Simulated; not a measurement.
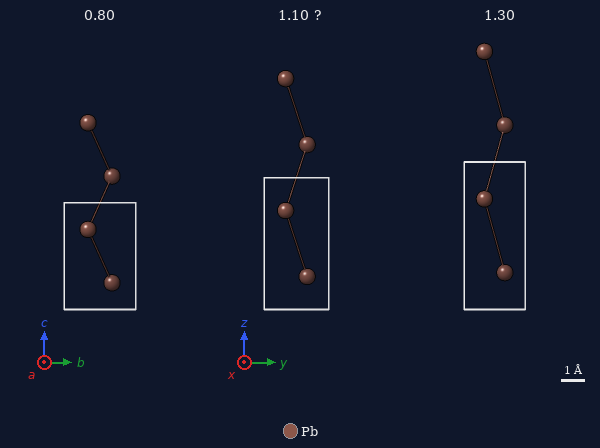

Energy scan for a crystal of Pb (P6_3/mmc), in which the ratio of the cell's length along z to its lengths across, counted as 1 for the reference, is changed at fixed volume (a c/a path), with the atoms kept at their fractional coordinates. x, y and z are the Cartesian axes of the input. Style: ball-and-stick. Shown: the cell of the calculation, repeated 1 × 1 × 2 with one cell outlined, along the a axis.

These are results of DFT PBEsol, scalar-relativistic, plane waves, PAW, not measurements. (plane-wave cutoff 420 eV; k-point mesh 18 × 18 × 10; occupations gaussian; smearing width 0.15 eV; no spin polarisation). Energies (free energies at the smearing named) are counted from the cell as listed in its source, which wasn't relaxed.

| axial ratio over its reference value | ΔE (meV/atom) |
| --- | --- |
| 0.80 | 115.3 |
| 0.85 | 78.7 |
| 0.92 | 31.0 |
| 0.96 | 13.0 |
| 1.00 | 0.0 |
| 1.05 | −3.4 |
| 1.10 | ? |
| 1.20 | 68.2 |
| 1.30 | 171.5 |

Q: One row is withheld. What is its energy?

A: A straight line between the two neighbours gives 20.5 meV/atom. A cubic through the four nearest rows (1.00, 1.05, 1.20, 1.30) gives, with Lagrange weights, (−0.3333)(0.0) + (1.0667)(−3.4) + (0.3333)(68.2) + (−0.0667)(171.5) = 7.7 meV/atom. The calculation gives 10.1 meV/atom, so the cubic is 2.4 meV/atom too low and the straight line 10.4 meV/atom too high, as the curve bends upwards here.

The whole profile:

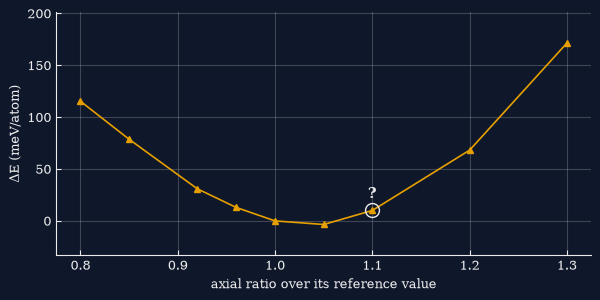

Run times: 9 of the runs behind this (PBEsol single point; inputs of 2 atoms) took 12 to 19 s of wall time each (median 13 s), on one thread of Arm Neoverse V1. Launch command: `dft run input.yaml --threads 1 --pin off --max-ram 2560MiB --backend cpu --events-out ev --progress --plain --runs-dir out`. The hosts were shared, so the times are rough. The program was a development build.
